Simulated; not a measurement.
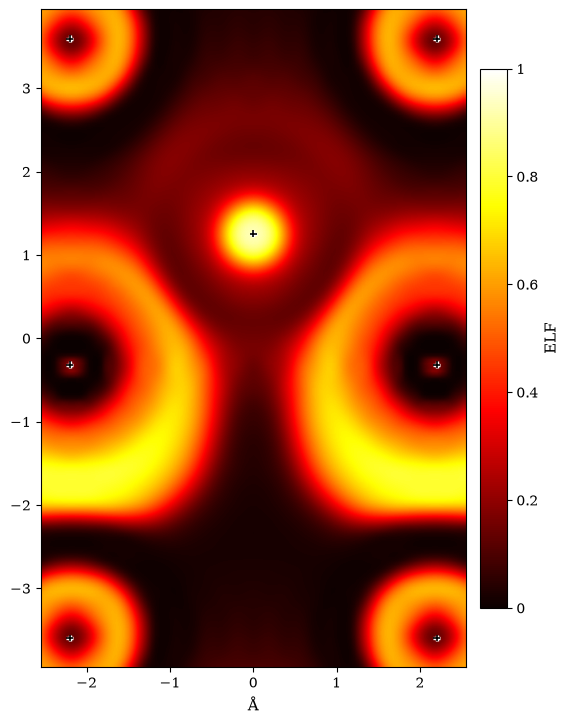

The electron localisation function on a plane through atoms (crosses mark nuclei in the plane).

Level of theory: DFT r2SCAN, scalar-relativistic, plane waves, PAW.

Candidates:
A. NaCuTe, a = 4.40 Å, b = 4.40 Å, c = 7.19 Å, α = 90.00°, β = 90.00°, γ = 90.00°. Space group P4/nmm; changed on purpose from its base cell (volume × 1.03, shape and atoms relaxed); computed without spin polarisation.
B. WO₂, a = 5.00 Å, b = 5.00 Å, c = 2.70 Å, α = 90.00°, β = 90.00°, γ = 90.00°. Space group P4₂/mnm; computed pressure about −7 GPa in this cell.
C. MgCd₃, a = 4.40 Å, b = 4.40 Å, c = 4.40 Å, α = 90.00°, β = 90.00°, γ = 90.00°. Space group Pm-3m; a cell that goes back to a database of computed crystals (as listed there, or changed since), not necessarily the ambient phase.

Question: Which candidate gave the map?

Answer: Candidate A: NaCuTe on the (100) plane of the conventional cell, which holds Na, Cu and Te. Cu–Te (2.71 Å): the ELF is about 0.50 at the midpoint. Na–Te (3.28 Å): the ELF peaks at about 0.80 in the valence shell of Te, 1.4 Å from its nucleus, and is about 0.75 at the midpoint.

Wall times: r2SCAN fixed-volume relaxation (6 atoms), 1.7 min on one thread of Arm Neoverse V2; r2SCAN single point (2 runs, 4 to 6 atoms), 91 s to 3.1 min each on one thread of Arm Neoverse V1. The times give a sense of scale, and aren't a controlled comparison. The hosts were shared, so the times are rough. The program was a development build.
